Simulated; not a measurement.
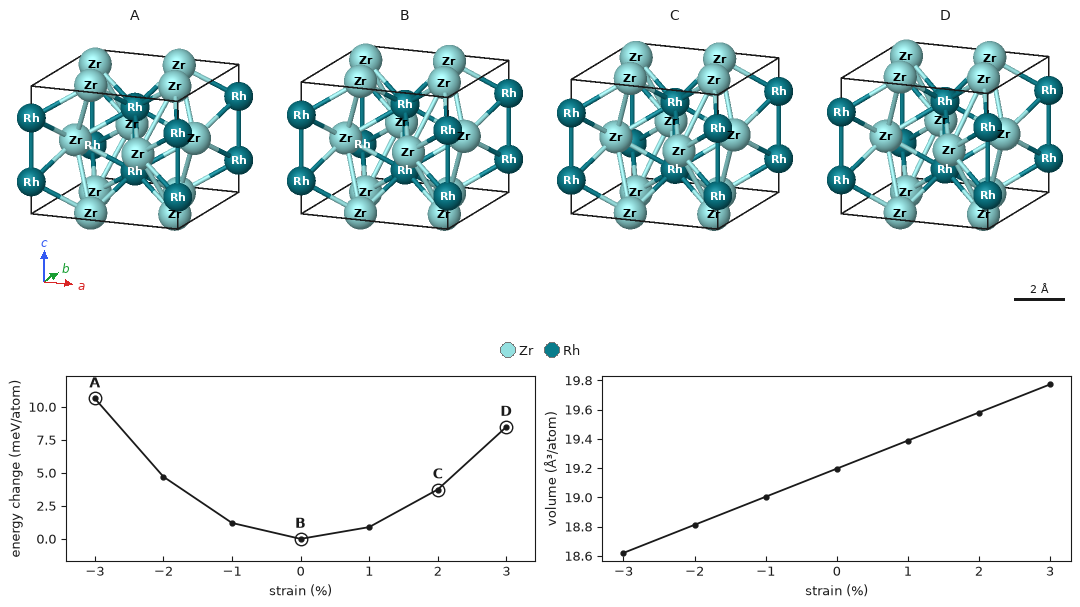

Members of a series of calculations on solid Zr2Rh (set up in I4/mcm), marked on the first curve. Style: ball-and-stick. Shown: the cell of the calculation, slightly off an axis.

The calculation used DFT PBEsol, scalar-relativistic, plane waves, PAW. Set-up: plane-wave cutoff 420 eV; k-point mesh 6 × 6 × 6; occupations gaussian; smearing width 0.1 eV; no spin polarisation.

Describe the series.

Strain along c alone, the other axes held, atoms relaxed. A (strain −3.0 %): energy change 10.6 meV/atom, volume 18.62 Å³ per atom. B (strain 0.0 %): energy change 0.0 meV/atom, volume 19.20 Å³ per atom. C (strain 2.0 %): energy change 3.7 meV/atom, volume 19.58 Å³ per atom. D (strain 3.0 %): energy change 8.5 meV/atom, volume 19.77 Å³ per atom. The rest compares A with D. The volume changes by +6.2 %, with a = b unchanged at 6.452 Å, c 5.368 → 5.700 Å (+6.2 %). Among the bonded contacts that change: Rh–Rh 2.684 → 2.850 Å, Zr–Zr 2.941 → 3.050 Å, Zr–Zr 3.136 → 3.226 Å.

Wall-clock times with 12 atoms in the input, where recorded: PBEsol single point, 44 s; PBEsol relaxation (6 runs), 2.6 to 3.6 min each. They ran on one thread of Arm Neoverse V1. This isn't a like-for-like benchmark. The hosts were shared, so the times are rough. The program was a development build.
